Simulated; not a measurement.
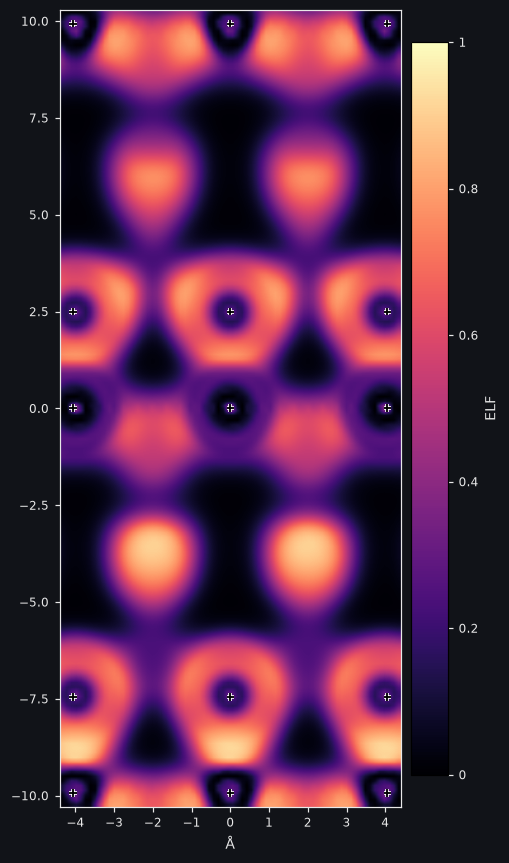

The electron localisation function on a plane through atoms (crosses mark nuclei in the plane).

The calculation used DFT PBE, scalar-relativistic, plane waves, PAW.

Candidates:
A. AlGaAs$_{2}$, a = 4.06 Å, b = 4.06 Å, c = 19.87 Å, α = 90.00°, β = 90.00°, γ = 120.00°. Space group R3m; a cell that goes back to a database of computed crystals (as listed there, or changed since), not necessarily the ambient phase.
B. Al$_{3}$Ru$_{2}$, a = 3.08 Å, b = 3.08 Å, c = 14.29 Å, α = 90.00°, β = 90.00°, γ = 90.00°. Space group I4/mmm; a cell that goes back to a database of computed crystals (as listed there, or changed since), not necessarily the ambient phase; computed pressure about 4 GPa in this cell; computed without spin polarisation.

Question: Which candidate gave the map?

Answer: Candidate A: AlGaAs$_{2}$ on the (010) plane of the conventional cell, which holds Al, Ga and As. Al–As (2.48 Å): the ELF peaks at about 0.90 between the atoms, as expected for localised, covalent bonding. Ga–As (2.49 Å): the ELF peaks at about 0.80 between the atoms: a covalent bond.

Wall time of the runs: PBE single point (5 atoms), 34 s on one thread of Intel Xeon at 2.7 GHz; PBE cell relaxation (4 atoms), 58 s on 4 threads of Arm Neoverse V2. This isn't a like-for-like benchmark. The hosts were shared, so the times are rough. The program was a development build.
